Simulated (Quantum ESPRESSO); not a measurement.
# Run report: VO₂, relaxation of cell and atoms (part 1 of 2)

VO₂ (6 atoms in the cell), computed with Kohn-Sham DFT of a periodic cell, vdW-DF3-opt1, PseudoDojo 0.4.1 SR PBE standard, spin-polarised (Quantum ESPRESSO 7.5).

The structure derives from a Materials Project entry.

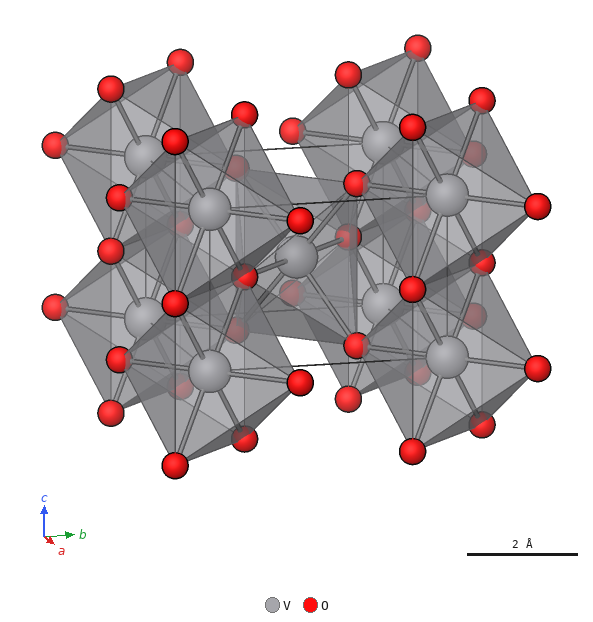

*The structure as given in the input (polyhedral view of the cell of the calculation, seen slightly off an axis; polyhedra are completed across the faces of the cell).*

Summary

- outcome: converged
- space group (tolerance 0.01 Å): P4₂/mnm (136)
- electrons treated: 50
- free energy: −5823.8691 eV
- Fermi energy: 11.319 eV
- gap on the k-point mesh: none (metallic)
- net moment of the cell: 1.92 μB
- integrated absolute moment: 2.32 μB
- pressure: −0.02 GPa
- final volume: 57.85 Å³
- largest force (length of the vector) at the end: under 0.001 eV/Å
- final cell: a = 4.535 Å, b = 4.535 Å, c = 2.812 Å, α = 90.00°, β = 90.00°, γ = 90.00°
- hardware: 1 thread of Arm Neoverse V2, 24 GiB of memory available, shared host
- wall time: 8.8 min
- peak memory: 0.21 GiB

Notes

The record of the run, not the program, notes: potentials made for another functional. Notes on the run: SCF correction compared to forces is large. Points of doubt noted for this run: coarse mesh; potentials made for another functional.

The input
```
&CONTROL
  calculation = 'vc-relax'
  prefix = 'pwscf'
  outdir = './tmp'
  pseudo_dir = './pseudo'
  tprnfor = .true.
  tstress = .true.
  disk_io = 'low'
  nstep = 40
  forc_conv_thr = 0.0004
  etot_conv_thr = 1d-05
/
&SYSTEM
  ibrav = 0
  A = 4.50720205
  nat = 6
  ntyp = 2
  ecutwfc = 84
  nbnd = 37
  input_dft = 'vdw-df3-opt1'
  occupations = 'smearing'
  smearing = 'fd'
  degauss = 0.00367493
  nspin = 2
  starting_magnetization(1) = 0.1538
  starting_magnetization(2) = 0
/
&ELECTRONS
  conv_thr = 1.2d-09
  electron_maxstep = 120
  mixing_beta = 0.3
/
&IONS
  ion_dynamics = 'bfgs'
/
&CELL
  cell_dynamics = 'bfgs'
  press = 0
  press_conv_thr = 0.3
/
ATOMIC_SPECIES
V     50.9415 V.upf
O     15.9990 O.upf
CELL_PARAMETERS alat
   0.9999999990    0.0000000000    0.0000000000
   0.0000000000    0.9999999990    0.0000000000
   0.0000000000    0.0000000000    0.6754633953
ATOMIC_POSITIONS alat
V      0.4999999995    0.4999999995    0.3377316977
V      0.0000000000    0.0000000000    0.0000000000
O      0.2003579998    0.7996419992    0.3377316977
O      0.7996419992    0.2003579998    0.3377316977
O      0.7003579993    0.7003579993    0.0000000000
O      0.2996419997    0.2996419997    0.0000000000
K_POINTS automatic
3 3 5 0 0 0
```

Run as:
```bash
OMP_NUM_THREADS=1 pw.x -in pw.in > pw.out
```

Log
```
This program is part of the open-source Quantum ESPRESSO suite
     for quantum simulation of materials; please cite
         "P. Giannozzi et al., J. Phys.:Condens. Matter 21 395502 (2009);
         "P. Giannozzi et al., J. Phys.:Condens. Matter 29 465901 (2017);
         "P. Giannozzi et al., J. Chem. Phys. 152 154105 (2020);
          URL
     in publications or presentations arising from this work. More details at

     IMPORTANT: XC functional enforced from input :
     Exchange-correlation= VDW-DF3-OPT1
                           (   1   4  45   0   3   0   0)
     Any further DFT definition will be discarded
     Please, verify this is what you really want

     Message from routine setup:
     using ibrav=0 with symmetry is DISCOURAGED, use correct ibrav instead

     G-vector sticks info
     --------------------
     sticks:   dense  smooth     PW     G-vecs:    dense   smooth      PW
     Sum        1941    1941    553                43333    43333    6489

     Using Slab Decomposition

     bravais-lattice index     =            0
     lattice parameter (alat)  =       8.5174  a.u.
     unit-cell volume          =     417.3683 (a.u.)^3
     number of atoms/cell      =            6
     number of atomic types    =            2
     number of electrons       =        50.00
     number of Kohn-Sham states=           37
     kinetic-energy cutoff     =      84.0000  Ry
     charge density cutoff     =     336.0000  Ry
     scf convergence threshold =      1.2E-09
     mixing beta               =       0.3000
     number of iterations used =            8  plain     mixing
     energy convergence thresh.=      1.0E-05
     force convergence thresh. =      4.0E-04
     press convergence thresh. =      3.0E-01
     Exchange-correlation= VDW-DF3-OPT1
                           (   1   4  45   0   3   0   0)
     nstep                     =           40

     celldm(1)=   8.517377  celldm(2)=   0.000000  celldm(3)=   0.000000
     celldm(4)=   0.000000  celldm(5)=   0.000000  celldm(6)=   0.000000

     crystal axes: (cart. coord. in units of alat)
               a(1) = (   1.000000   0.000000   0.000000 )
               a(2) = (   0.000000   1.000000   0.000000 )
               a(3) = (   0.000000   0.000000   0.675463 )

     reciprocal axes: (cart. coord. in units 2 pi/alat)
               b(1) = (  1.000000  0.000000  0.000000 )
               b(2) = (  0.000000  1.000000  0.000000 )
               b(3) = (  0.000000  0.000000  1.480465 )

     PseudoPot. # 1 for V  read from file:
     V.upf
     Pseudo is Norm-conserving + core correction, Zval = 13.0
     Generated using ONCVPSP code by D. R. Hamann
     Using radial grid of 1536 points,  6 beta functions with:
                l(1) =   0
                l(2) =   0
                l(3) =   1
                l(4) =   1
                l(5) =   2
                l(6) =   2

     PseudoPot. # 2 for O  read from file:
     O.upf
     Pseudo is Norm-conserving + core correction, Zval =  6.0
     Generated using ONCVPSP code by D. R. Hamann
     Using radial grid of  936 points,  5 beta functions with:
                l(1) =   0
                l(2) =   0
                l(3) =   1
                l(4) =   1
                l(5) =   2

     atomic species   valence    mass     pseudopotential
     V                13.00    50.94150     V ( 1.00)
     O                 6.00    15.99900     O ( 1.00)

     Starting magnetic structure
     atomic species   magnetization
     V               0.154
     O               0.000

     16 Sym. Ops., with inversion, found ( 8 have fractional translation)

   Cartesian axes

     site n.     atom                  positions (alat units)
         1        V      tau(   1) = (   0.5000000   0.5000000   0.3377317  )
         2        V      tau(   2) = (   0.0000000   0.0000000   0.0000000  )
         3        O      tau(   3) = (   0.2003580   0.7996420   0.3377317  )
         4        O      tau(   4) = (   0.7996420   0.2003580   0.3377317  )
         5        O      tau(   5) = (   0.7003580   0.7003580   0.0000000  )
         6        O      tau(   6) = (   0.2996420   0.2996420   0.0000000  )

     number of k points=     9  Fermi-Dirac smearing, width (Ry)=  0.0037
                       cart. coord. in units 2pi/alat
        k(    1) = (   0.0000000   0.0000000   0.0000000), wk =   0.0222222
        k(    2) = (   0.0000000   0.0000000   0.2960930), wk =   0.0444444
        k(    3) = (   0.0000000   0.0000000   0.5921861), wk =   0.0444444
        k(    4) = (   0.0000000   0.3333333   0.0000000), wk =   0.0888889
        k(    5) = (   0.0000000   0.3333333   0.2960930), wk =   0.1777778
        k(    6) = (   0.0000000   0.3333333   0.5921861), wk =   0.1777778
        k(    7) = (   0.3333333   0.3333333   0.0000000), wk =   0.0888889
        k(    8) = (   0.3333333   0.3333333   0.2960930), wk =   0.1777778
        k(    9) = (   0.3333333   0.3333333   0.5921861), wk =   0.1777778

     Dense  grid:    43333 G-vectors     FFT dimensions: (  50,  50,  36)

     Generating pointlists ...
     new r_m :   0.1748 (alat units)  1.4888 (a.u.) for type    1
     new r_m :   0.1748 (alat units)  1.4888 (a.u.) for type    2

     Initial potential from superposition of free atoms

     starting charge      49.9979, renormalised to      50.0000

     %%%%%%%%%%%%%%%%%%%%%%%%%%%%%%%%%%%%%%%%%%%%%%%%%%%%%%%%%%%%%%%%%%%%%%%%
     %                                                                      %
     % You are using vdW-DF, which was implemented by the Thonhauser group. %
     % Please cite the following two papers that made this development      %
     % possible and the two reviews that describe the various versions:     %
     %                                                                      %
     %   T. Thonhauser et al., PRL 115, 136402 (2015).                      %
     %   T. Thonhauser et al., PRB 76, 125112 (2007).                       %
     %   K. Berland et al., Rep. Prog. Phys. 78, 066501 (2015).             %
     %   D.C. Langreth et al., J. Phys.: Condens. Matter 21, 084203 (2009). %
     %                                                                      %
     % If you are calculating stress with vdW-DF, please also cite:         %
     %                                                                      %
     %   R. Sabatini et al., J. Phys.: Condens. Matter 24, 424209 (2012).   %
     %   C.M. Frostenson et al., Electr. Struct. 4, 014001 (2022).          %
     %                                                                      %
     %%%%%%%%%%%%%%%%%%%%%%%%%%%%%%%%%%%%%%%%%%%%%%%%%%%%%%%%%%%%%%%%%%%%%%%%

     %%%%%%%%%%%%%%%%%%%%%%%%%%%%%%%%%%%%%%%%%%%%%%%%%%%%%%%%%%%%%%%%%%%%%%%%
     %                                                                      %
     %  vdW-DF NEWS:                                                        %
     %                                                                      %
     %  * vdW-DF3 is now available. DOI: 10.1021/acs.jctc.0c00471           %
     %    use with input_dft = 'vdW-DF3-opt1' or 'vdW-DF3-opt2'             %
     %                                                                      %
     %  * Unscreened and range-separated hybrid vdW-DF-cx functionals       %
     %    DOI: 10.1063/1.4986522 and 10.1088/1361-648X/ac2ad2               %
     %    use with input_dft = 'vdW-DF-cx0'    and 'vdW-DF-ahcx'            %
     %  * Unscreened and range-separated hybrid vdW-DF2-b86r functionals    %
     %    DOI: 10.1063/1.4986522 and DOI: 10.1103/PhysRevX.12.041003        %
     %    use with input_dft = 'vdW-DF2-br0' and 'vdW-DF2-ahbr'             %
     %                                                                      %
     %%%%%%%%%%%%%%%%%%%%%%%%%%%%%%%%%%%%%%%%%%%%%%%%%%%%%%%%%%%%%%%%%%%%%%%%

     Starting wfcs are   36 randomized atomic wfcs +    1 random wfcs

     Self-consistent Calculation

     iteration #  1     ecut=    84.00 Ry     beta= 0.30
     Davidson diagonalization with overlap
     ethr =  1.00E-02,  avg # of iterations =  5.2

     total energy              =    -427.39827912 Ry
     estimated scf accuracy    <       2.63822691 Ry

     total magnetization       =     2.00 Bohr mag/cell
     absolute magnetization    =     2.25 Bohr mag/cell

     iteration #  2     ecut=    84.00 Ry     beta= 0.30
     Davidson diagonalization with overlap
     ethr =  5.28E-03,  avg # of iterations =  2.1

     total energy              =    -427.83851745 Ry
     estimated scf accuracy    <       0.81904622 Ry

     total magnetization       =     2.05 Bohr mag/cell
     absolute magnetization    =     3.31 Bohr mag/cell

     iteration #  3     ecut=    84.00 Ry     beta= 0.30
     Davidson diagonalization with overlap
     ethr =  1.64E-03,  avg # of iterations =  1.1

     total energy              =    -427.99287130 Ry
     estimated scf accuracy    <       0.13278009 Ry

     total magnetization       =     2.00 Bohr mag/cell
     absolute magnetization    =     2.59 Bohr mag/cell

     iteration #  4     ecut=    84.00 Ry     beta= 0.30
     Davidson diagonalization with overlap
     ethr =  2.66E-04,  avg # of iterations =  2.4

     total energy              =    -428.01450303 Ry
     estimated scf accuracy    <       0.01443543 Ry

     total magnetization       =     2.00 Bohr mag/cell
     absolute magnetization    =     2.74 Bohr mag/cell

     iteration #  5     ecut=    84.00 Ry     beta= 0.30
     Davidson diagonalization with overlap
     ethr =  2.89E-05,  avg # of iterations =  1.6

     total energy              =    -428.01364075 Ry
     estimated scf accuracy    <       0.00444823 Ry

     total magnetization       =     2.00 Bohr mag/cell
     absolute magnetization    =     2.69 Bohr mag/cell

     iteration #  6     ecut=    84.00 Ry     beta= 0.30
     Davidson diagonalization with overlap
     ethr =  8.90E-06,  avg # of iterations =  2.7

     total energy              =    -428.01466482 Ry
     estimated scf accuracy    <       0.00150767 Ry

     total magnetization       =     2.00 Bohr mag/cell
     absolute magnetization    =     2.63 Bohr mag/cell

     iteration #  7     ecut=    84.00 Ry     beta= 0.30
     Davidson diagonalization with overlap
     ethr =  3.02E-06,  avg # of iterations =  1.6

     total energy              =    -428.01481369 Ry
     estimated scf accuracy    <       0.00004260 Ry

     total magnetization       =     2.00 Bohr mag/cell
     absolute magnetization    =     2.63 Bohr mag/cell

     iteration #  8     ecut=    84.00 Ry     beta= 0.30
     Davidson diagonalization with overlap
     ethr =  8.52E-08,  avg # of iterations =  1.6

     total energy              =    -428.01481902 Ry
     estimated scf accuracy    <       0.00000673 Ry

     total magnetization       =     2.00 Bohr mag/cell
     absolute magnetization    =     2.62 Bohr mag/cell

     iteration #  9     ecut=    84.00 Ry     beta= 0.30
     Davidson diagonalization with overlap
     ethr =  1.35E-08,  avg # of iterations =  2.0

     total energy              =    -428.01482119 Ry
     estimated scf accuracy    <       0.00000323 Ry

     total magnetization       =     2.00 Bohr mag/cell
     absolute magnetization    =     2.62 Bohr mag/cell

     iteration # 10     ecut=    84.00 Ry     beta= 0.30
     Davidson diagonalization with overlap
     ethr =  6.47E-09,  avg # of iterations =  1.1

     total energy              =    -428.01482177 Ry
     estimated scf accuracy    <       0.00000015 Ry

     total magnetization       =     2.00 Bohr mag/cell
     absolute magnetization    =     2.62 Bohr mag/cell

[... 75 further cycles ...]
     iteration # 10     ecut=    84.00 Ry     beta= 0.30
     Davidson diagonalization with overlap
     ethr =  1.96E-07,  avg # of iterations =  1.7

     total energy              =    -428.04648288 Ry
     estimated scf accuracy    <       0.00000902 Ry

     total magnetization       =     1.91 Bohr mag/cell
     absolute magnetization    =     2.30 Bohr mag/cell

     iteration # 11     ecut=    84.00 Ry     beta= 0.30
     Davidson diagonalization with overlap
     ethr =  1.80E-08,  avg # of iterations =  1.2

     total energy              =    -428.04648122 Ry
     estimated scf accuracy    <       0.00000790 Ry

     total magnetization       =     1.91 Bohr mag/cell
     absolute magnetization    =     2.31 Bohr mag/cell

     iteration # 12     ecut=    84.00 Ry     beta= 0.30
     Davidson diagonalization with overlap
     ethr =  1.58E-08,  avg # of iterations =  1.5

     total energy              =    -428.04648358 Ry
     estimated scf accuracy    <       0.00000010 Ry

     total magnetization       =     1.92 Bohr mag/cell
     absolute magnetization    =     2.31 Bohr mag/cell

     iteration # 13     ecut=    84.00 Ry     beta= 0.30
     Davidson diagonalization with overlap
     ethr =  2.02E-10,  avg # of iterations =  2.2

     total energy              =    -428.04648367 Ry
     estimated scf accuracy    <       0.00000005 Ry

     total magnetization       =     1.92 Bohr mag/cell
     absolute magnetization    =     2.32 Bohr mag/cell
```
